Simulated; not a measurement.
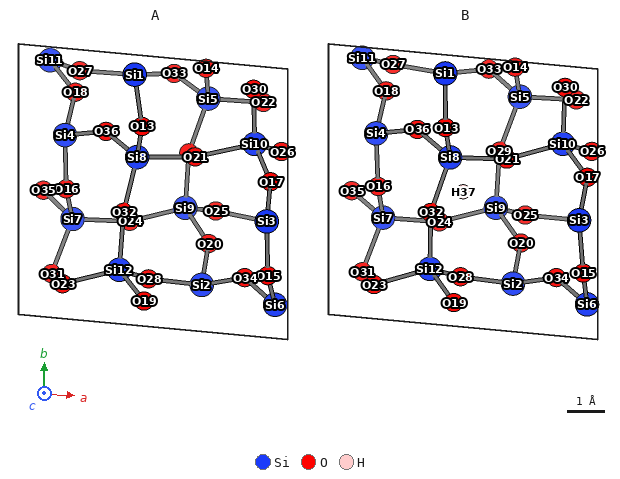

Two geometries of a defect cell of composition Si12HO24 (cell charge +1), drawn at one scale. One is the start of a relaxation, the other its converged end. The picture is a ball-and-stick view of the cell of the calculation (origin shifted), seen along the c axis.

These are results of DFT PBE, scalar-relativistic, plane waves, PAW, not measurements. (plane-wave cutoff 420 eV; k-point mesh 2 × 2 × 2; occupations gaussian; smearing width 0.01 eV; mesh shifted by (0.5, 0.5, 0.5); no spin polarisation; atoms relaxed in a fixed cell; force threshold 0.025 eV/Å; at most 45 steps)

### Which of the two is the end point?

Structure A is the relaxed one. Case: H interstitial, charge +1, atoms relaxed at the host's cell. H37 moves most: 1.57 Å along [3 3 1]. By element the largest moves are H 1.57 Å, O 0.39 Å, Si 0.15 Å. The cell doesn't change. Some distances before and after: O21–H37 2.378 → 1.002 Å, Si10–O21 1.622 → 1.764 Å, Si8–O21 1.627 → 1.769 Å, Si10–O17 1.627 → 1.594 Å. New near contacts form, among them: O21–H37 (2.38 → 1.00 Å). Among the angles between lasting bonds that change: Si8–O21–Si10 150.1° → 135.5°, Si3–O17–Si10 146.2° → 160.6°, Si5–O29–Si9 150.0° → 137.7°. The energy falls by 4.222 eV per cell of the calculation in 14 accepted moves (16 points after the start). The largest force component goes from 1.3 to 0.012 eV/Å. The line search rejected the trial steps at points 10, 15 of the run, counted from 0.

Limits of the set-up: the periodic images lie only 7.5 Å apart, so the values are limited by the cell's size; the cell is charged, on a uniform background, and energies carry no finite-size correction.

The PBE relaxation behind this (37 atoms in its input) took 1.8 min on 4 threads of Intel Xeon 6975P-C (Granite Rapids), with a peak memory of 1.4 GiB. The command was `dft run input.yaml --threads 4 --pin off --max-ram 10240MiB --backend cpu --events-out ev --progress --plain --runs-dir out`. The machine was shared, so the time is rough. The program was a development build.
